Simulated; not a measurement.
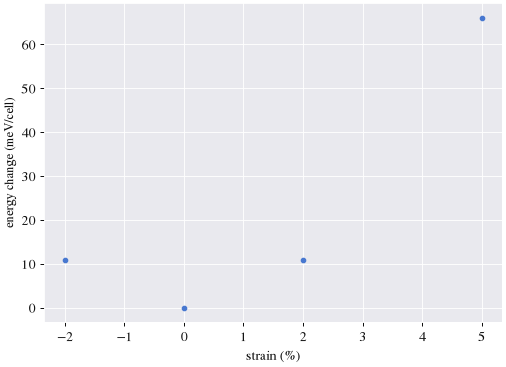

Figure. Energy change against strain for PtSe₂ (a slab or sheet, periodic in two directions).

The energy rises on both sides of the starting structure, which is therefore the lowest of these points. The energy change is 10.86 meV/cell at strain −2 % and 66.07 meV/cell at 5 %; the lowest computed point is at strain 0 % (0.00 meV/cell), and no other minimum shows among the points.

Computed with an electronic-structure code: a free-standing sheet under strain in its plane, atoms relaxed at each strain, energy counts from the given unstrained cell, the sheet is isolated along c, plane waves with PAW datasets, Γ-centred k mesh. Level: PBE with D3(BJ), no spin polarisation.

wave cutoff 420 eV; k mesh 12×12×1; occupations Gaussian; smearing width 0.02 eV; boundary isolated; strain kind along x.

The given structure:
```yaml
crystal:
  lattice:
    - [3.70690, 0.00000, 0.00000]
    - [-1.85340, 3.21020, 0.00000]
    - [0.00000, 0.00000, 31.12160]
  atoms:
    - { symbol: Se, position: [0.66667, 0.33333, 0.45743] }
    - { symbol: Pt, position: [0.00000, 0.00000, 0.50000] }
    - { symbol: Se, position: [0.33333, 0.66667, 0.54257] }
```

Keep in mind: xc potential rough in thin density.

Wall time of the runs with 3 atoms in the input: PBE+D3(BJ) relaxation (3 runs), 58 to 72 s each on 2 threads of Arm Neoverse V2; PBE+D3(BJ) cell relaxation, 72 s on 2 threads of Arm Neoverse N1. This isn't a like-for-like benchmark. The hosts were shared, so the times are rough. The program was a development build.
